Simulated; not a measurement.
## A series of single points on MgTe

System: MgTe (Fm-3m, 2 atoms in the cell).
Method: Kohn-Sham DFT of a periodic cell, PBE, built-in PAW, no spin polarisation.

The 6 runs differ only in the geometry, by an even scaling of the cell at fixed fractional positions. The structure derives from a Materials Project entry.

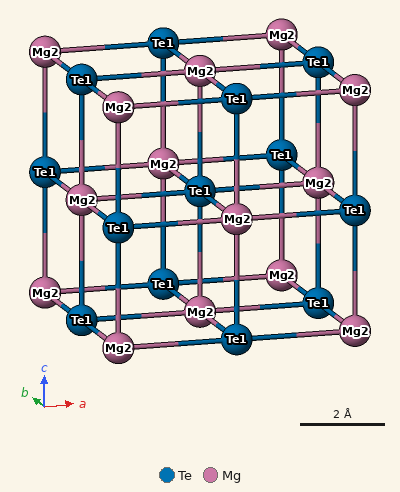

Figure 1. The structure of run 4 (ball-and-stick view of the cell 4 times as large as that of the calculation, set on its symmetry axes, seen slightly off an axis; atoms are numbered from 1 in the order of the input).

### Input of run 4
```yaml
crystal:
  lattice:
    - [0.0, 2.97239522, 2.97239522]
    - [2.97239522, 0.0, 2.97239522]
    - [2.97239522, 2.97239522, 0.0]
  atoms:
    - { symbol: Te, position: [0.5, 0.5, 0.5] }
    - { symbol: Mg, position: [0.0, 0.0, 0.0] }
hamiltonian:
  xc: pbe
  pseudopotentials: { kind: paw }
kpoints:
  mp_grid: { grid: [8, 8, 8] }
scf:
  occupations: { method: fermi_dirac, width: 0.05 }
output:
  forces: true
  stress: true
  eigenvalues: true
```

Command:
```bash
dft run input.yaml --threads 2 --pin off --max-ram 5120MiB --backend cpu --events-out ev --progress --plain --runs-dir out
```

Run 2 differs from it as follows:
```diff
-    - [0.0, 2.97239522, 2.97239522]
-    - [2.97239522, 0.0, 2.97239522]
-    - [2.97239522, 2.97239522, 0.0]
+    - [0.0, 2.9322227925, 2.9322227925]
+    - [2.9322227925, 0.0, 2.9322227925]
+    - [2.9322227925, 2.9322227925, 0.0]
```

### Results, with one run withheld

```tsv
run	volume per atom (Å³)	free energy per atom, from the lowest run given (meV)	pressure (GPa)	gap on the mesh (eV)
1	24.686	24.19	4.20	0.49
2	25.211	?	?	?
3	25.736	4.90	1.77	0.47
4	26.262	0.83	0.73	0.46
5	26.787	0.00	−0.20	0.45
6	27.837	6.78	−1.81	0.42
```

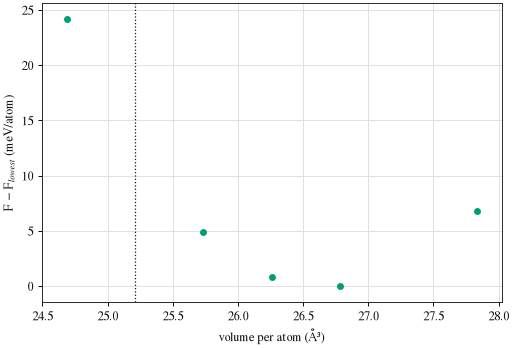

Figure 2. Free energy per atom of the runs given; the dotted line marks run 2.

Fit the runs given and predict run 2.

A cubic polynomial in V^(−2/3) (the Birch–Murnaghan form), fitted to the 5 runs given, misses them by under 0.01 meV per atom. With x = V^(−2/3) − 0.11329 Å⁻², it reads F = 1.0072 + 1731.2 x + 6.9171e+05 x² + 9.0182e+05 x³ (meV per atom). At run 2 it gives 12.55 meV per atom, and the run itself gives 12.56. The slope of the fit gives a pressure −dF/dV of 2.92 GPa there, and the run prints 2.92 GPa. The fit has its minimum at 26.667 Å³ per atom, where V d²F/dV² gives 46.1 GPa: the bulk modulus at this level, since symmetry fixes the shape and the positions. The gap on the mesh goes, without turning, from 0.49 eV in run 1 to 0.42 eV in run 6; run 2 has 0.48 eV. These are gaps of this functional on this mesh, which can miss the band edges; they aren't the measured gap.

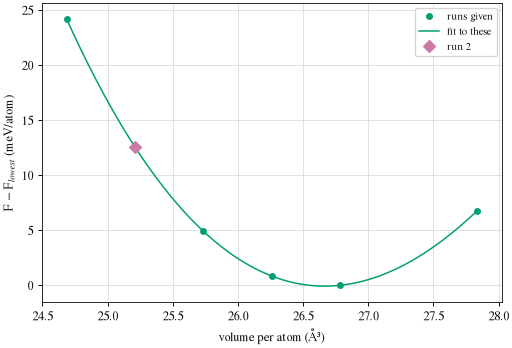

Figure 3. The fit and the withheld run.

### Output, shortened to warnings, some set-up lines, iterations and results (run 2)
```
Basis set: ecut = 420 eV, 965 PW (Γ), exchange–correlation on 60×60×60 points (8 copies of the dense FFT grid, shifted against one another)
Symmetry: 48 space group operations
k-points: 29 of 512
Initial density: superposition of atomic densities (neutral atoms: chi_scale 0, normalization atom), corrected by the library's trained network
[...]
SCF iter   1: F=—  HF=-8905.370912 eV  |F-HF|=—  |Δ(HF+E_count)|=         —  Δρ=1.49e-3  dr2=1.77e-3  ethr=1.77e-3  ⟨swp⟩=5.9  Hψ=2587  notcnv=0
SCF iter   2: F=—  HF=-8905.369286 eV  |F-HF|=—  |Δ(HF+E_count)|=   1.63e-3  Δρ=6.60e-4  dr2=3.14e-4  ethr=6.80e-6  ⟨swp⟩=2.9  Hψ=1233  notcnv=0
SCF iter   3: F=—  HF=-8905.369371 eV  |F-HF|=—  |Δ(HF+E_count)|=   8.46e-5  Δρ=2.73e-4  dr2=5.28e-5  ethr=1.21e-6  ⟨swp⟩=2.0  Hψ=748  notcnv=0
SCF iter   4: F=—  HF=-8905.369343 eV  |F-HF|=—  |Δ(HF+E_count)|=   2.77e-5  Δρ=9.96e-5  dr2=3.68e-6  ethr=2.03e-7  ⟨swp⟩=2.0  Hψ=754  notcnv=0
SCF iter   5: F=-8905.369347 eV  HF=-8905.369347 eV  |F-HF|=3.22e-8  |Δ(HF+E_count)|=   3.79e-6  Δρ=1.02e-5  dr2=2.57e-8  ethr=1.42e-8  ⟨swp⟩=2.0  Hψ=754  notcnv=0
SCF iter   6: F=-8905.369347 eV  HF=-8905.369347 eV  |F-HF|=4.85e-9  |Δ(HF+E_count)|=   4.37e-8  Δρ=2.98e-6  dr2=5.31e-9  ethr=9.88e-11  ⟨swp⟩=3.0  Hψ=2045  notcnv=0
SCF 1 converged in 6 iterations: F = -8905.369347 eV  dr2 = 5.31e-9
SCF converged after 6 iterations
Free energy (F): -8905.369347 eV
Harris-Foulkes:  -8905.369347 eV  (|F-HF|=4.85e-9)
Internal energy: -8905.369231 eV  (E = F + TS)
E sigma→0 (E₀):  -8905.369289 eV
Entropy (-TS):   -0.000116 eV (-0.058 meV/atom)
Fermi energy:    8.506028 eV
--- Per-component energies (eV) ---
  E_band       = -587.650119
  E_kinetic    = 258.103787
  E_local      = -2735.632274  (includes V_loc(G=0)·N_el)
  E_nonlocal   = -214.344355
  E_hartree    = 1328.631614
  E_xc         = -154.249253
  E_vxc        = -142.926128  (∫ρ·V_xc dr)
  E_paw        = -4955.881915  (= ΣΔE_a)
  E_vpaw       = -410.117864  (= ΣTr[D̂ρ^β])
  E_aug_tail   = -0.000207  (compensation charges beyond the density's cutoff)
  E_ewald      = -2431.996629
  E_smearing   = -0.000116  (= −TS)
  E_closure    = -0.000000  (closes the sum)
  Σ components = -8905.369347   (vs F -8905.369347, Δ=0.00e0)
--- Forces (eV/Å), atoms counted from 1 ---
  atom   1  Te     0.00000000     0.00000000     0.00000000
  atom   2  Mg    -0.00000000     0.00000000    -0.00000000
  max |Σ_I F_I| component: 3.28e-29 eV/Å
--- Stress (GPa, compression-positive) ---
        2.919896       0.000000      -0.000000
        0.000000       2.919896       0.000000
        0.000000       0.000000       2.919896
  P = ⅓ Tr σ = 2.9199 GPa (29.199 kbar)
```

Time and hardware: 6 timed runs behind this (PBE single point; inputs of 2 atoms) took 0.47 to 0.53 s of wall time each (median 0.51 s), on 2 threads of Intel Xeon 6975P-C (Granite Rapids). The hosts were shared with other jobs. The program was a development build.
